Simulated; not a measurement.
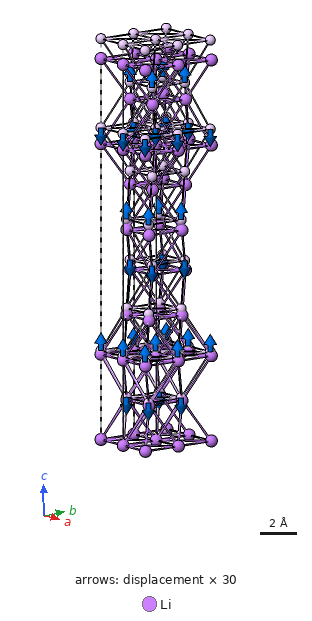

A symmetric starting cell of Li, drawn pale, and a changed version of it, drawn solid. The blue arrows show how the atoms are displaced (without the part that the change of the cell carries along), magnified 30 times. Besides, the cell is strained by −5.0 % along c and +1.0 % across it (volume −3.0 %). The picture is a ball-and-stick view of the conventional cell (3 times the calculation's cell), repeated 2 × 2 × 1 with one cell outlined, seen slightly off an axis. Lengths and directions refer to the drawn axes.

Method: DFT PBE, scalar-relativistic, plane waves, PAW. Set-up: plane-wave cutoff 420 eV; k-point mesh 15 × 15 × 15; occupations gaussian; smearing width 0.1 eV; no spin polarisation.

**How are the atoms displaced, and what does the calculation give?**

Atoms are displaced by 0.03 Å relative to the cell. No relaxation follows. The starting cell wasn't computed here and needn't be at equilibrium, so the pressure needn't be due to the change alone. Among the bonded contacts that change: Li–Li 3.100 → 2.984 to 3.133 Å. The space group stays R-3m (No. 166). The pressure is −0.1 GPa (not all of it need come from the change, since the unchanged cell can be under pressure at this level too). The principal stresses (compression positive) are 0.5 GPa along c and −0.5 GPa across it. The largest forces, 0.062 eV/Å, act on 2 Li atoms of the calculation's cell. The forces point straight back along the displacements (cosine −1.00).

The PBE single point behind this (3 atoms in its input) needed 23 s on one thread (processor not recorded). Launch command: `dft run input.yaml --threads 1 --pin off --max-ram 1331MiB --backend cpu --events-out ev --progress --plain --runs-dir out`. The program was a development build.
